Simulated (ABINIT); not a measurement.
Optical-spectrum calculation of Ba (part 2 of 2)

The same run, continued: Ba (Im-3m, 1 atom in the cell); Kohn-Sham DFT of a periodic cell, PBE, SG15 NC PBE v1.2, no spin polarisation (ABINIT 10.8.3); cutoff 380.96 eV, 10×10×10 k-mesh, fermi-dirac of 0.1 eV. The structure derives from an entry of the Crystallography Open Database.

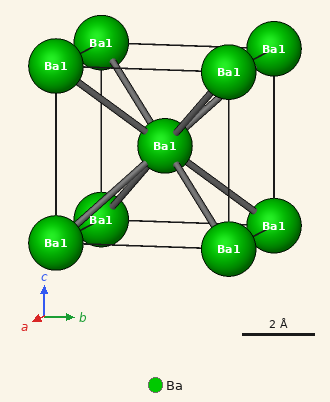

Fig. 1: The structure as given in the input (ball-and-stick view of the cell 2 times as large as that of the calculation, set on its symmetry axes, seen slightly off an axis; atoms are numbered from 1 in the order of the input).

## The program's output, continued
```
 cartesian coordinates (angstrom) at end:
    1      0.00000000000000     0.00000000000000     0.00000000000000

 cartesian forces (hartree/bohr) at end:
    1     -0.00000000000000    -0.00000000000000    -0.00000000000000
 frms,max,avg= 0.0000000E+00 0.0000000E+00   0.000E+00  0.000E+00  0.000E+00 h/b

 cartesian forces (eV/Angstrom) at end:
    1     -0.00000000000000    -0.00000000000000    -0.00000000000000
 frms,max,avg= 0.0000000E+00 0.0000000E+00   0.000E+00  0.000E+00  0.000E+00 e/A
 length scales=  8.204029317017  8.204029317017  8.204029317017 bohr
              =  4.341385349200  4.341385349200  4.341385349200 angstroms
 Fermi (or HOMO) energy (hartree) =   0.12904   Average Vxc (hartree)=  -0.27108
 Eigenvalues (hartree) for nkpt=  70  k points:
 kpt#   1, nband=  9, wtk=  0.00400, kpt= -0.0250 -0.0250  0.0750 (reduced coord)
  -0.93226   -0.38017   -0.37951   -0.37951    0.03042    0.19410    0.19410    0.19905
   0.24513
      occupation numbers for kpt#   1
   2.00000    2.00000    2.00000    2.00000    2.00000    0.00000    0.00000    0.00000
   0.00000
 prteigrs : prtvol=0 or 1, do not print more k-points.

--- !EnergyTerms
iteration_state     : {dtset: 1, }
comment             : Components of total free energy in Hartree
kinetic             :  6.02075922254855E+00
hartree             :  4.47395775652210E+00
xc                  : -3.64380460283721E+00
Ewald energy        : -1.92080531147250E+01
psp_core            :  8.41993217023253E-01
local_psp           : -1.67408582684149E+01
non_local_psp       :  2.52435617594973E+00
internal            : -2.57316496139334E+01
'-kT*entropy'       : -1.63910960804600E-03
total_energy        : -2.57332887235415E+01
total_energy_eV     : -7.00238458835634E+02
band_energy         : -3.97881719243664E+00
...

 Cartesian components of stress tensor (hartree/bohr^3)
  sigma(1 1)= -1.54357251E-06  sigma(3 2)=  0.00000000E+00
  sigma(2 2)= -1.54357251E-06  sigma(3 1)=  0.00000000E+00
  sigma(3 3)= -1.54357251E-06  sigma(2 1)=  0.00000000E+00

-Cartesian components of stress tensor (GPa)         [Pressure=  4.5413E-02 GPa]
- sigma(1 1)= -4.54134712E-02  sigma(3 2)=  0.00000000E+00
- sigma(2 2)= -4.54134712E-02  sigma(3 1)=  0.00000000E+00
- sigma(3 3)= -4.54134712E-02  sigma(2 1)=  0.00000000E+00

================================================================================
== DATASET  2 ==================================================================

--- !DatasetInfo
iteration_state: {dtset: 2, }
dimensions: {natom: 1, nkpt: 70, mband: 21, nsppol: 1, nspinor: 1, nspden: 1, mpw: 1079, }
cutoff_energies: {ecut:  14.0, pawecutdg:  -1.0, }
electrons: {nelect:   1.00000000E+01, charge:   0.00000000E+00, occopt:   3.00000000E+00, tsmear:   3.67493222E-03, }
meta: {optdriver: 0, ionmov: 0, optcell: 0, iscf: -3, paral_kgb: 0, }
...

 mkfilename : getden/=0, take file _DEN from output of DATASET   1.

 Exchange-correlation functional for the present dataset will be:
  GGA: Perdew-Burke-Ernzerhof functional - ixc=11
  J.P.Perdew, K.Burke, M.Ernzerhof, PRL 77, 3865 (1996)

 Real(R)+Recip(G) space primitive vectors, cartesian coordinates (Bohr,Bohr^-1):
 R(1)= -4.7365985  4.7365985  4.7365985  G(1)=  0.0000000  0.1055610  0.1055610
 R(2)=  4.7365985 -4.7365985  4.7365985  G(2)=  0.1055610  0.0000000  0.1055610
 R(3)=  4.7365985  4.7365985 -4.7365985  G(3)=  0.1055610  0.1055610  0.0000000
 Unit cell volume ucvol=  4.2506928E+02 bohr^3
 Angles (23,13,12)=  1.09471221E+02  1.09471221E+02  1.09471221E+02 degrees

 getcut: wavevector=  0.0000  0.0000  0.0000  ngfft=  30  30  30
         ecut(hartree)=     14.000   => boxcut(ratio)=   2.17103
--------------------------------------------------------------------------------

================================================================================

--- !BeginCycle
iteration_state: {dtset: 2, }
solver: {iscf: -3, nstep: 120, nline: 4, wfoptalg: 0, }
tolerances: {tolwfr: 1.00E-12, }
...

     iter   Etot(hartree)      deltaE(h)  residm     vres2
 Non-SCF case, kpt    1 ( -0.02500 -0.02500  0.07500), residuals and eigenvalues=
  5.17E-13  8.38E-13  9.46E-13  2.39E-13  2.21E-13  9.66E-13  3.43E-13  5.32E-13
  2.66E-13  8.55E-13  5.03E-13  3.47E-13  7.05E-13  4.01E-13  5.94E-13  4.17E-13
  5.50E-13  7.44E-13  4.11E-06  6.98E-06  5.82E-12
 -9.3226E-01 -3.8017E-01 -3.7951E-01 -3.7951E-01  3.0418E-02  1.9410E-01
  1.9410E-01  1.9905E-01  2.4513E-01  2.4513E-01  3.3865E-01  3.4453E-01
  3.4453E-01  4.5871E-01  4.5871E-01  4.5969E-01  4.9173E-01  5.6990E-01
  5.6997E-01  5.7600E-01  5.8132E-01
 prteigrs : prtvol=0 or 1, do not print more k-points.

--- !ResultsGS
iteration_state: {dtset: 2, }
comment   : Summary of ground state results
lattice_vectors:
- [ -4.7365985,   4.7365985,   4.7365985, ]
- [  4.7365985,  -4.7365985,   4.7365985, ]
- [  4.7365985,   4.7365985,  -4.7365985, ]
lattice_lengths: [   8.20403,    8.20403,    8.20403, ]
lattice_angles: [109.471, 109.471, 109.471, ] # degrees, (23, 13, 12)
lattice_volume:   4.2506928E+02
convergence: {deltae:  0.000E+00, res2:  0.000E+00, residm:  9.977E-13, diffor:  0.000E+00, }
etotal    :  -2.57332887E+01
entropy   :   0.00000000E+00
fermie    :   1.29041254E-01
cartesian_stress_tensor: null
pressure_GPa: null
xred      :
- [  0.0000E+00,   0.0000E+00,   0.0000E+00, Ba]
cartesian_forces: null
force_length_stats: {min: null, max: null, mean: null, }
...

 Integrated electronic density in atomic spheres:
 ------------------------------------------------
 Atom  Sphere_radius  Integrated_density
    1        2.00000          5.21447812
================================================================================

 ----iterations are completed or convergence reached----

 Mean square residual over all n,k,spin=   51.723E-14; max=  99.774E-14
 reduced coordinates (array xred) for    1 atoms
       0.000000000000      0.000000000000      0.000000000000

 cartesian coordinates (angstrom) at end:
    1      0.00000000000000     0.00000000000000     0.00000000000000
 length scales=  8.204029317017  8.204029317017  8.204029317017 bohr
              =  4.341385349200  4.341385349200  4.341385349200 angstroms
 Eigenvalues (hartree) for nkpt=  70  k points:
 kpt#   1, nband= 21, wtk=  0.00400, kpt= -0.0250 -0.0250  0.0750 (reduced coord)
  -0.93226   -0.38017   -0.37951   -0.37951    0.03042    0.19410    0.19410    0.19905
   0.24513    0.24513    0.33865    0.34453    0.34453    0.45871    0.45871    0.45969
   0.49173    0.56990    0.56997    0.57600    0.58132
      occupation numbers for kpt#   1
   2.00000    2.00000    2.00000    2.00000    2.00000    0.00000    0.00000    0.00000
   0.00000    0.00000    0.00000    0.00000    0.00000    0.00000    0.00000    0.00000
   0.00000    0.00000    0.00000    0.00000    0.00000
 prteigrs : prtvol=0 or 1, do not print more k-points.

--- !EnergyTerms
iteration_state     : {dtset: 2, }
comment             : Components of total free energy in Hartree
kinetic             :  6.02075919437128E+00
hartree             :  4.47395775652210E+00
xc                  : -3.64380460283721E+00
Ewald energy        : -1.92080531147250E+01
psp_core            :  8.41993217023253E-01
local_psp           : -1.67408582684149E+01
non_local_psp       :  2.52435617842623E+00
internal            : -2.57316496396342E+01
'-kT*entropy'       : -1.63910960341040E-03
total_energy        : -2.57332887492376E+01
...

--- !EnergyTermsDC
iteration_state     : {dtset: 2, }
comment             : '"Double-counting" decomposition of free energy'
band_energy         : -3.97881720852293E+00
Ewald energy        : -1.92080531147250E+01
psp_core            :  8.41993217023253E-01
xc_dc               : -3.38677250771184E+00
internal            : -2.57316496139365E+01
'-kT*entropy'       : -1.63910960341040E-03
total_energy_dc     : -2.57332887235399E+01
...

================================================================================
== DATASET  3 ==================================================================

--- !DatasetInfo
iteration_state: {dtset: 3, }
dimensions: {natom: 1, nkpt: 70, mband: 17, nsppol: 1, nspinor: 1, nspden: 1, mpw: 1079, }
cutoff_energies: {ecut:  14.0, pawecutdg:  -1.0, }
electrons: {nelect:   1.00000000E+01, charge:   0.00000000E+00, occopt:   3.00000000E+00, tsmear:   3.67493222E-03, }
meta: {optdriver: 8, wfk_task: 7, }
...

 mkfilename : getwfk/=0, take file _WFK from output of DATASET   2.

 Exchange-correlation functional for the present dataset will be:
  GGA: Perdew-Burke-Ernzerhof functional - ixc=11
  J.P.Perdew, K.Burke, M.Ernzerhof, PRL 77, 3865 (1996)

--------------------------------------------------------------------------------

 Computation of velocity matrix elements (DDK)

 Parameters extracted from the Abinit header:
    ecut:     14.0
    nkpt:    2000
    mband:   21
    nsppol:  1
    nspinor: 1
    useylm:  0
    inclvkb: 2
    bmin: 1, bmax: 21
    Computing diagonal and off-diagonal matrix elements
    Between band index bmin: 1, bmax: 21

== END DATASET(S) ==============================================================
================================================================================

 -outvars: echo values of variables after computation  --------
            acell      8.2040293170E+00  8.2040293170E+00  8.2040293170E+00 Bohr
           etotal1    -2.5733288724E+01
           etotal2    -2.5733288724E+01
           etotal3     0.0000000000E+00
            fcart1    -0.0000000000E+00 -0.0000000000E+00 -0.0000000000E+00
            fcart3     0.0000000000E+00  0.0000000000E+00  0.0000000000E+00
            rprim     -5.7735026920E-01  5.7735026920E-01  5.7735026920E-01
                       5.7735026920E-01 -5.7735026920E-01  5.7735026920E-01
                       5.7735026920E-01  5.7735026920E-01 -5.7735026920E-01
           strten1    -1.5435725123E-06 -1.5435725123E-06 -1.5435725123E-06
                       0.0000000000E+00  0.0000000000E+00  0.0000000000E+00
           strten3     0.0000000000E+00  0.0000000000E+00  0.0000000000E+00
                       0.0000000000E+00  0.0000000000E+00  0.0000000000E+00
 Calculation completed.
```

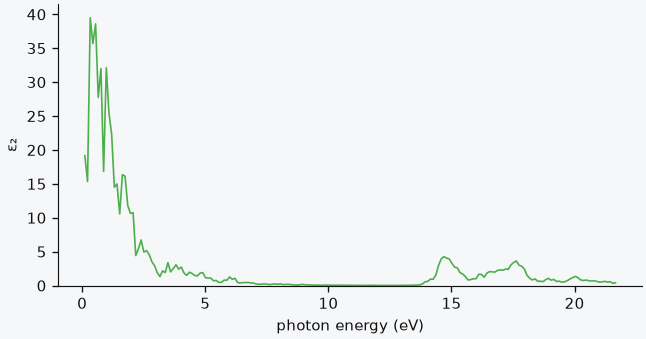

Fig. 2: Imaginary part of the dielectric function (first component that the program prints). The highest peak, 39.5, lies at 0.33 eV.

This output came from the following input.

## The input
```
ndtset 3

pp_dirpath "./"
pseudos "Ba_ONCV_PBE-1.2.upf"

acell 4.3413853492 4.3413853492 4.3413853492 Angstrom
rprim
    -0.5773502692     0.5773502692     0.5773502692
     0.5773502692    -0.5773502692     0.5773502692
     0.5773502692     0.5773502692    -0.5773502692
ntypat 1
znucl 56
natom 1
typat 1
xred
            0.0            0.0            0.0

ecut 14.0

ngkpt 10 10 10
nshiftk 2
shiftk
     0.2500000000     0.2500000000     0.2500000000
    -0.2500000000    -0.2500000000    -0.2500000000
istwfk *1

ixc 11

occopt 3
tsmear 0.1 eV

nstep 80

iomode 3
prteig 0
prtebands 0

nband1 9
tolvrs1 1.0e-12
prtden1 1
prtwf1 0
kptopt1 1

iscf2 -3
getden2 1
nband2 21
nbdbuf2 4
tolwfr2 1.0e-12
nstep2 120
prtden2 0
kptopt2 1

optdriver3 8
wfk_task3 "wfk_optics_fullbz"
getwfk3 2
nband3 17
kptopt3 1
prtevk3 1
inclvkb3 2
```

## File optic.abi
```
&FILES
 ddkfile_1 = 'runo_DS3_1_EVK.nc',
 ddkfile_2 = 'runo_DS3_2_EVK.nc',
 ddkfile_3 = 'runo_DS3_3_EVK.nc',
 wfkfile = 'runo_DS3_WFK.nc'
/
&PARAMETERS
 broadening = 0.001837,
 domega = 0.002,
 maxomega = 0.8,
 scissor = 0.000000,
 tolerance = 0.002
/
&COMPUTATIONS
 num_lin_comp = 1,
 lin_comp = 11,
 num_nonlin_comp = 0
/
```

Launched with:
```bash
abinit run.abi > log 2>&1
optic optic.abi > optic.log 2>&1
```

## Summary

- outcome: converged
- space group (tolerance 0.01 Å): Im-3m (229)
- electrons treated: 10
- free energy: −700.2385 eV
- Fermi energy of the self-consistent step: 3.511 eV
- pressure: 0.05 GPa
- largest force (length of the vector): under 0.001 eV/Å
- hardware: 1 thread of AMD EPYC (Zen 3), 32 GiB of memory available, shared host

## Remarks

Points of doubt noted for this run: no intraband term.
